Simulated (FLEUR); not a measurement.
**A series of single points on TaN**

System: TaN (Fm-3m, 2 atoms in the cell).
Method: Kohn-Sham DFT of a periodic cell, PBEsol, all-electron, no spin polarisation (FLEUR MaX-R8.1 (later development tree)).

The 7 runs differ only in the geometry, by an even scaling of the cell at fixed fractional positions. The structure derives from a Materials Project entry.

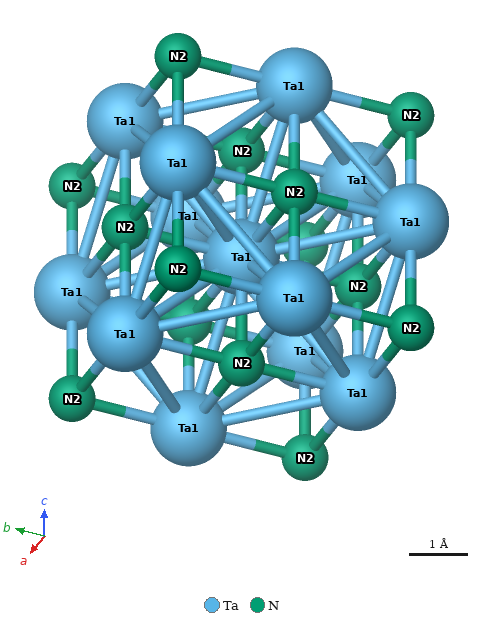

Figure 1. The structure of run 4 (ball-and-stick view of the cell 4 times as large as that of the calculation, set on its symmetry axes, seen at an oblique angle; atoms are numbered from 1 in the order of the input). An atom can appear more than once, as a periodic image.

**Input of run 4**
```
<?xml version="1.0" encoding="UTF-8" standalone="no"?>
<fleurInput fleurInputVersion="0.39">
   <comment>
      TaN                                                                                                 
   </comment>
   <calculationSetup>
      <cutoffs Kmax="5.0" Gmax="15.5" GmaxXC="15.5" numbands="0"/>
      <scfLoop itmax="60" minDistance="0.00001" maxIterBroyd="15" imix="Anderson" alpha="0.05" precondParam="0.0" spinf="2.0" sdNocoIR="T"/>
      <coreElectrons ctail="T" frcor="F" kcrel="0" coretail_lmax="0"/>
      <xcFunctional name="PBEs" relativisticCorrections="F"/>
      <magnetism jspins="1"/>
      <soc l_soc="F" theta="0.0" phi="0.0" spav="F"/>
      <expertModes spex="0" secvar="F"/>
      <geometryOptimization l_f="T" forcealpha="1.0" forcemix="BFGS" epsdisp="0.0005" epsforce="0.0002"/>
      <ldaU l_linMix="F" mixParam="0.05" spinf="1.0"/>
   </calculationSetup>
   <cell>
      <bzIntegration valenceElectrons="32.0" mode="hist" fermiSmearingEnergy="0.00183747">
         <kPointListSelection listName="default-1"/>
         <!-- k-points included here -->
         <xi:include xmlns:xi="http://www.w3.org/2001/XInclude" href="kpts.xml"> </xi:include>
      </bzIntegration>
      <!-- symmetry operations included here -->
      <xi:include xmlns:xi="http://www.w3.org/2001/XInclude" href="sym.xml"> </xi:include>
      <bulkLattice scale="1.0">
         <bravaisMatrix>
            <row-1>    0.0000000000000000     4.1787948430288457     4.1787948430288457</row-1>
            <row-2>    4.1787948430288457     0.0000000000000000     4.1787948430288457</row-2>
            <row-3>    4.1787948430288457     4.1787948430288457     0.0000000000000000</row-3>
         </bravaisMatrix>
      </bulkLattice>
   </cell>
   <atomSpecies>
      <species name="Tantalum (Ta)" element="Ta" atomicNumber="73">
         <mtSphere radius="2.32" gridPoints="791" logIncrement="0.017"/>
         <atomicCutoffs lmax="10" lnonsphr="10"/>
         <electronConfig flipSpins="F">
            <coreConfig>(1s1/2) (2s1/2) (2p1/2) (2p3/2) (3s1/2) (3p1/2) (3p3/2) (4s1/2) (3d3/2) (3d5/2) (4p1/2) (4p3/2) (4d3/2) (4d5/2)</coreConfig>
            <valenceConfig>(5s1/2) (5p1/2) (5p3/2) (6s1/2) (4f5/2) (4f7/2) (5d3/2) (5d5/2)</valenceConfig>
            <stateOccupation state="(5d3/2)" spinUp="0.600000" spinDown="0.600000"/>
            <stateOccupation state="(5d5/2)" spinUp="0.900000" spinDown="0.900000"/>
         </electronConfig>
         <energyParameters s="6" p="6" d="5" f="4"/>
         <lo type="SCLO" l="0" n="5" eDeriv="0"/>
         <lo type="SCLO" l="1" n="5" eDeriv="0"/>
         <lo type="SCLO" l="2" n="5" eDeriv="2"/>
         <lo type="SCLO" l="3" n="4" eDeriv="2"/>
      </species>
      <species name="Nitrogen (N)" element="N" atomicNumber="7">
         <mtSphere radius="1.44" gridPoints="489" logIncrement="0.021"/>
         <atomicCutoffs lmax="8" lnonsphr="8"/>
         <electronConfig flipSpins="F">
            <coreConfig>(1s1/2)</coreConfig>
            <valenceConfig>(2s1/2) (2p1/2) (2p3/2)</valenceConfig>
            <stateOccupation state="(2p1/2)" spinUp="0.500000" spinDown="0.500000"/>
            <stateOccupation state="(2p3/2)" spinUp="1.000000" spinDown="1.000000"/>
         </electronConfig>
         <energyParameters s="2" p="2" d="3" f="4"/>
         <lo type="SCLO" l="0" n="2" eDeriv="2"/>
         <lo type="SCLO" l="1" n="2" eDeriv="2"/>
         <lo type="SCLO" l="2" n="3" eDeriv="2"/>
      </species>
   </atomSpecies>
   <atomGroups>
      <atomGroup species="Tantalum (Ta)">
         <relPos label="                   1">1.000/2.000 1.000/2.000 1.000/2.000</relPos>
         <force calculate="T" relaxXYZ="TTT"/>
      </atomGroup>
      <atomGroup species="Nitrogen (N)">
         <relPos label="                   2">.0000000000 .0000000000 .0000000000</relPos>
         <force calculate="T" relaxXYZ="TTT"/>
      </atomGroup>
   </atomGroups>
   <output dos="F" band="F" slice="F">
      <checks vchk="F" cdinf="F"/>
      <bandDOS minEnergy="-.5*Htr" maxEnergy="0.5*Htr" sigma="0.015" storeEVData="T"/>
      <vacuumDOS vacdos="F" integ="F" star="F" nstars="0" locx1="0.0" locy1="0.0" locx2="0.0" locy2="0.0" nstm="0" tworkf="0.0"/>
      <unfoldingBand unfoldBand="F" supercellX="1" supercellY="1" supercellZ="1"/>
      <plotting iplot="0" polar="F">
         <plot TwoD="T" vec1="  1.0  0.0  0.0" vec2="  0.0  1.0  0.0" vec3="  0.0  0.0  1.0" zero="  0.0  0.0  0.0" file="plot"/>
      </plotting>
      <chargeDensitySlicing numkpt="0" minEigenval="0.0" maxEigenval="0.0" nnne="0" pallst="F"/>
      <specialOutput eonly="F"/>
      <moessbauerParams electricFieldGradient="T" isomerShift="T" coreHyperfine="T" valenceHyperfine="T"/>
      <magneticCircularDichroism mcd="F" energyLo="-10.0" energyUp="0.0"/>
   </output>
  <!-- We include the file relax.xml here to enable relaxations (see documentation) -->
  <xi:include xmlns:xi="http://www.w3.org/2001/XInclude" href="relax.xml"> <xi:fallback/> </xi:include>
</fleurInput>
```

Command:
```bash
inpgen -f crystal.txt -profile fastHighL; fleur_MPI
```

Lattice vectors (Å) and fractional positions of run 4:
```
   0.000000    2.211323    2.211323
   2.211323    0.000000    2.211323
   2.211323    2.211323    0.000000
Ta  0.500000  0.500000  0.500000
N   0.000000  0.000000  0.000000
```

Run 3 has the same physical settings and fractional positions; its lattice vectors (Å) are:
```
   0.000000    2.196481    2.196481
   2.196481    0.000000    2.196481
   2.196481    2.196481    0.000000
```

**Results, with one run withheld**

| run | volume per atom (Å³) | free energy per atom, from the lowest run given (meV) |
| --- | --- | --- |
| 1 | 10.164 | 9.65 |
| 2 | 10.381 | 0.00 |
| 3 | 10.597 | ? |
| 4 | 10.813 | 10.94 |
| 5 | 11.030 | 29.26 |
| 6 | 11.246 | 54.89 |
| 7 | 11.462 | 87.39 |

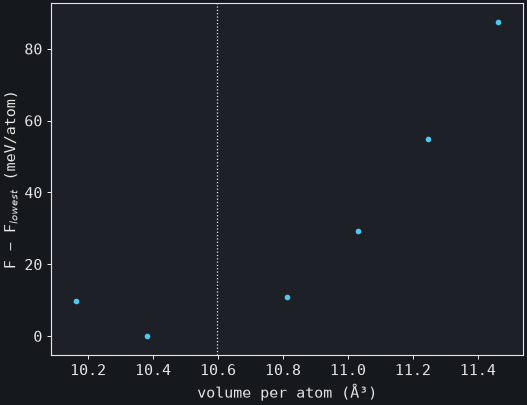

Figure 2. Free energy per atom of the runs given; the dotted line marks run 3.

What should run 3 give?

A cubic polynomial in V^(−2/3) (the Birch–Murnaghan form), fitted to the 6 runs given, misses them by at most 0.09 meV per atom. With x = V^(−2/3) − 0.20425 Å⁻², it reads F = 12.24 − 5548.4 x + 5.8851e+05 x² + 4.2539e+05 x³ (meV per atom). At run 3 it gives 0.86 meV per atom, and the run itself gives 0.81. The fit has its minimum at 10.470 Å³ per atom, where V d²F/dV² gives 353 GPa: the bulk modulus at this level, since symmetry fixes the shape and the positions.

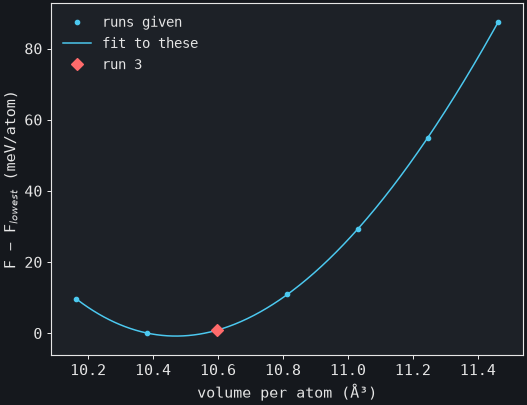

Figure 3. The fit and the withheld run.

**Output (run 3)**
```
Welcome to FLEUR        (www.flapw.de)
      MaX-Release 8.1          (www.max-centre.eu)

 ========== k-point set info ==========
 Selected k-point list: default-1
 k-point list type: mesh
 10 x 10 x 10
 Number of k points: 47

 ------------Calculation Setup---------------------------
 Number of MPI-tasks      :            1
 Number of PE/node        :            1
 Number of OMP-threads    :            1
 Most efficient MPI parallelization for:
           1          47
 Additional eigenvalue parallelization possible
 Number of basis functions:          374
 Approximate size of matrices (H+S) per k-point:         0.002 GB
 --------------------------------------------------------

 Iteration:     1   Distance:      26.75285768 me/bohr^3

 Iteration:     2   Distance:      22.70012556 me/bohr^3

 Iteration:     3   Distance:       8.90961878 me/bohr^3

 Iteration:     4   Distance:       6.40189874 me/bohr^3

 Iteration:     5   Distance:       3.35878299 me/bohr^3

 Iteration:     6   Distance:       0.57504124 me/bohr^3

 Iteration:     7   Distance:       0.54695382 me/bohr^3

 Iteration:     8   Distance:       0.10667816 me/bohr^3

 Iteration:     9   Distance:       0.14510704 me/bohr^3

 Iteration:    10   Distance:       0.01845211 me/bohr^3

 Iteration:    11   Distance:       0.00960692 me/bohr^3

 Iteration:    12   Distance:       0.00382036 me/bohr^3

 Iteration:    13   Distance:       0.00022815 me/bohr^3

 Iteration:    14   Distance:       0.00009629 me/bohr^3

 Iteration:    15   Distance:       0.00000299 me/bohr^3

 ********************************************************************
 Run finished successfully
 Stop message:
   all done
 ********************************************************************
```

Notes: Spin–orbit coupling is left out, which matters for Ta.

Wall-clock times with 2 atoms in the input: PBEsol equation of state (6 runs), 86 s to 1.8 min each; PBEsol single point, 3.1 min. They ran on one thread of AMD EPYC 7571. This isn't a like-for-like benchmark. The hosts were shared with other jobs.
